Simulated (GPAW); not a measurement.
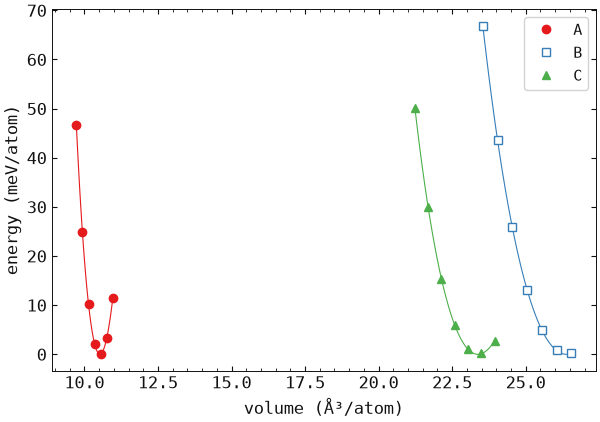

The plot gives the computed energy against volume, with one curve for each compound, for GaAs, HgS and SiC (all in space group F-43m (No. 216)). The labels are replaced by letters.

Computed with GPAW 26.7.0: PAW DFT in plane waves, on a grid or in atomic orbitals, no spin polarisation; energies at scaled volumes of the given cell, shape and fractions fixed, counted from the fit's minimum, third-order Birch-Murnaghan fit. Level: vdW-DF-cx.

occupations Fermi–Dirac; smearing width 0.05 eV; potentials GPAW PAW data sets (gpaw data 1.2.1).

Which letter stands for which compound?

A: SiC; B: HgS; C: GaAs.

Keep in mind: spin-orbit coupling left out, heavy elements (HgS).

Timing: 3 timed runs behind this (vdW-DF-cx equation of state; inputs of 2 atoms) needed 59 to 78 s of wall time each, on one thread of various Arm Neoverse and Intel Xeon processors. The hosts were shared with other jobs.
